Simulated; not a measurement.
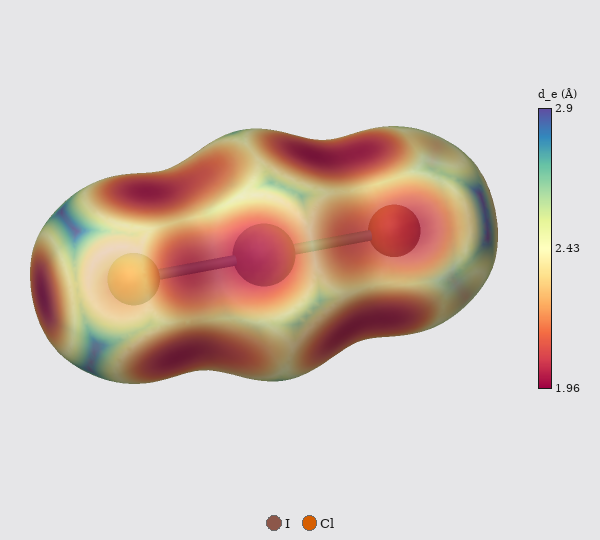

Hirshfeld surface computed for one ICl2 unit (covalently bonded non-metal atoms) in CsICl₂ in space group R-3m, coloured by d_e.

The surface is where the fragment's share of the procrystal density (the sum of the densities of spherically averaged neutral Hartree-Fock atoms) equals one half. d_i and d_e are the distances from the surface to the nearest nucleus inside and outside. From Rb on the atoms have core potentials, so only their outer electrons count.

Source of the atomic positions: the end point of a relaxation with the program, DFT PBE, scalar-relativistic, plane waves, PAW.

```yaml
crystal:
  lattice:
    - [6.54245, 0.00000, 0.00000]
    - [-3.27122, 5.66593, 0.00000]
    - [0.00000, 0.00000, 12.66933]
  atoms:
    - { symbol: Cs, position: [0.00000, 0.00000, 0.00000] }
    - { symbol: I, position: [0.33333, 0.66667, 0.16667] }
    - { symbol: Cl, position: [0.33333, 0.66667, 0.96355] }
    - { symbol: Cl, position: [0.33333, 0.66667, 0.36978] }
    - { symbol: Cs, position: [0.66667, 0.33333, 0.33333] }
    - { symbol: I, position: [0.00000, 0.00000, 0.50000] }
    - { symbol: Cl, position: [0.00000, 0.00000, 0.29689] }
    - { symbol: Cl, position: [0.00000, 0.00000, 0.70311] }
    - { symbol: Cs, position: [0.33333, 0.66667, 0.66667] }
    - { symbol: I, position: [0.66667, 0.33333, 0.83333] }
    - { symbol: Cl, position: [0.66667, 0.33333, 0.63022] }
    - { symbol: Cl, position: [0.66667, 0.33333, 0.03645] }
```

What is the shortest distance from the fragment to an atom outside it?

Answer. Cl–Cs, 3.76 Å.

How is the surface shared among contacts (nearest atom inside ··· nearest atom outside)?

Answer. Cl···Cs 38 %, I···Cl 21 %, Cl···Cl 17 %, Cl···I 13 %, I···Cs 12 %. The surface faces 20 neighbours with more than 2 % of its area each: 8 Cs + 6 I + 6 Cl.

Give the size and shape of the surface.

Answer. It encloses about 95 Å³, has an area of about 114 Å² and a globularity of 0.88 (1 for a sphere).

The PBE cell relaxation behind this (4 atoms in its input) took 26 s of wall time on one thread of Intel Xeon 6975P-C (Granite Rapids). Launch command: `dft run input.yaml --threads 1 --pin off --max-ram 2560MiB --backend cpu --events-out ev --progress --plain --runs-dir out`. The host was shared with other jobs. The program was a development build.
